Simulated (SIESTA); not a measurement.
# Energy of CdO along an even scaling of the cell

System: CdO (Fm-3m, 2 atoms in the cell).
Method: Kohn-Sham DFT of a periodic cell, PBE, PseudoDojo 0.4 standard NC, numerical atomic orbitals, no spin polarisation (SIESTA 5.4.2).

The 7 runs differ only in the geometry, by an even scaling of the cell at fixed fractional positions. The structure derives from an entry of the Crystallography Open Database.

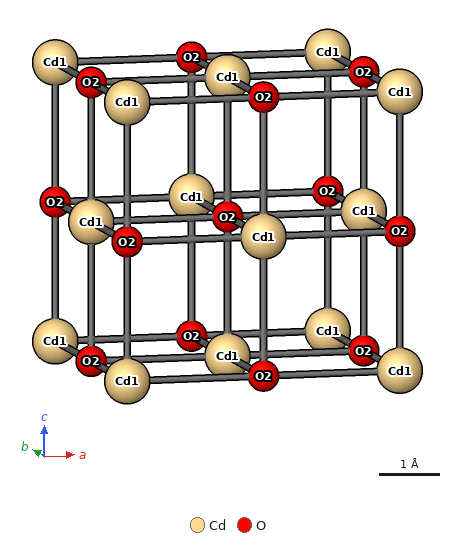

Figure 1. The structure of run 4 (ball-and-stick view of the cell 4 times as large as that of the calculation, set on its symmetry axes, seen slightly off an axis; atoms are numbered from 1 in the order of the input).

### The input of run 4
```
SystemName                      Monteponite
SystemLabel                     CdO
NumberOfSpecies                 2
NumberOfAtoms                   2
%block ChemicalSpeciesLabel
  1  48 Cd
  2   8 O
%endblock ChemicalSpeciesLabel
%include structure.fdf

%block kgrid.MonkhorstPack
   10   0   0  0.0
    0  10   0  0.0
    0   0  10  0.0
%endblock kgrid.MonkhorstPack
XC.Functional                   GGA
XC.Authors                      PBE
PAO.BasisSize                   DZP
PAO.EnergyShift                 0.002 Ry
Mesh.Cutoff                     800 Ry
OccupationFunction              FD
ElectronicTemperature           0.05 eV
MaxSCFIterations                120
SCF.MustConverge                false
SCF.Mixer.Method                Pulay
SCF.Mixer.Weight                0.25
SCF.Mixer.History               8
SCF.DM.Tolerance                5.0e-05
SCF.H.Tolerance                 1.0e-03 eV
WriteForces                     true
Charge.Mulliken                 end
```

### File structure.fdf of run 4
```
LatticeConstant                 1.0 Ang
%block LatticeVectors
     0.0000000000     2.3495000000     2.3495000000
     2.3495000000     0.0000000000     2.3495000000
     2.3495000000     2.3495000000     0.0000000000
%endblock LatticeVectors
AtomicCoordinatesFormat         Fractional
%block AtomicCoordinatesAndAtomicSpecies
     0.0000000000     0.0000000000     0.0000000000  1  Cd
     0.5000000000     0.5000000000     0.5000000000  2  O
%endblock AtomicCoordinatesAndAtomicSpecies
```

Command:
```bash
siesta < CdO.fdf > CdO.out 2>&1
```

Run 3 differs from it as follows:
```diff
-     0.0000000000     2.3495000000     2.3495000000
-     2.3495000000     0.0000000000     2.3495000000
-     2.3495000000     2.3495000000     0.0000000000
+     0.0000000000     2.3337310685     2.3337310685
+     2.3337310685     0.0000000000     2.3337310685
+     2.3337310685     2.3337310685     0.0000000000
```

### Results, with one run withheld

| run | volume per atom (Å³) | free energy per atom, from the lowest run given (meV) | pressure (GPa) |
| --- | --- | --- | --- |
| 1 | 12.191 | 73.86 | 18.56 |
| 2 | 12.451 | 47.36 | 14.29 |
| 3 | 12.710 | ? | ? |
| 4 | 12.970 | 13.16 | 7.03 |
| 5 | 13.229 | 4.30 | 4.05 |
| 6 | 13.488 | 0.00 | 1.28 |
| 7 | 13.748 | 0.03 | −1.31 |

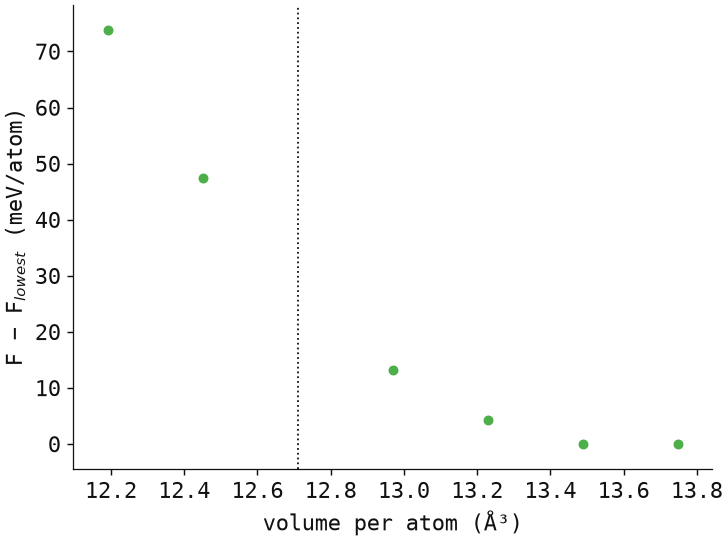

Figure 2. Free energy per atom of the runs given; the dotted line marks run 3.

What should run 3 give?

A cubic polynomial in V^(−2/3) (the Birch–Murnaghan form), fitted to the 6 runs given, misses them by at most 0.04 meV per atom. With x = V^(−2/3) − 0.18093 Å⁻², it reads F = 12.161 + 4562.4 x + 4.1455e+05 x² + 5.2634e+05 x³ (meV per atom). At run 3 it gives 27.39 meV per atom, and the run itself gives 27.32. The slope of the fit gives a pressure −dF/dV of 10.49 GPa there, and the run prints 10.55 GPa. The two needn't agree exactly: the fit is approximate, and the printed stress carries an error of its own. The fit has its minimum at 13.617 Å³ per atom, where V d²F/dV² gives 131 GPa: the bulk modulus at this level, since symmetry fixes the shape and the positions.

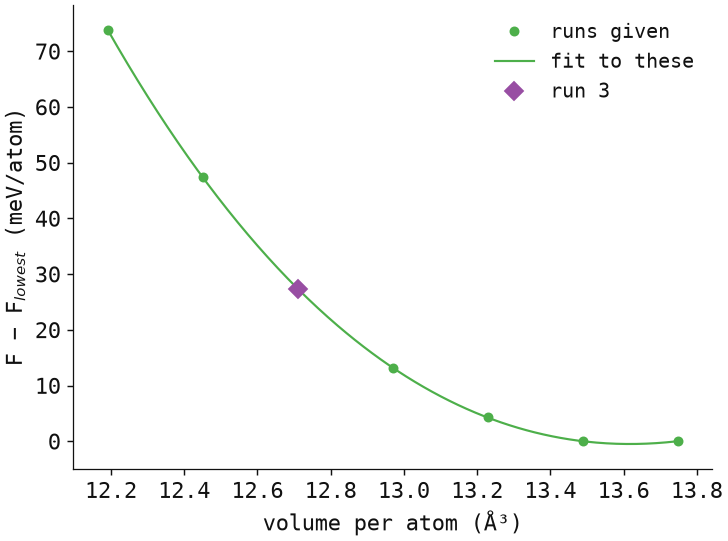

Figure 3. The fit and the withheld run.

### Some lines of the output (run 3)
```
[...]
outcell: Cell volume (Ang**3)        :     25.4204
stepf: Fermi-Dirac step function
siesta: Etot    =     -5216.021694
siesta: FreeEng =     -5216.021698
        iscf     Eharris(eV)        E_KS(eV)     FreeEng(eV)     dDmax    Ef(eV) dHmax(eV)
siesta: E_KS(eV) =            -5220.4446
siesta: E_KS - E_eggbox =     -5220.4446
siesta: Etot    =     -5220.444581
siesta: FreeEng =     -5220.445116
siesta:         Fermi =      -5.254408
siesta: Cell volume =         25.420402 Ang**3
    Orbital volume contribution        =           1.335097 eV
```

Notes: With a small basis of atomic orbitals these values can differ much from converged plane-wave results.

Timing: 7 timed runs behind this (PBE single point; inputs of 2 atoms) took 30 to 33 s of wall time each (median 32 s), on one thread of Arm Neoverse V1. The hosts were shared with other jobs.
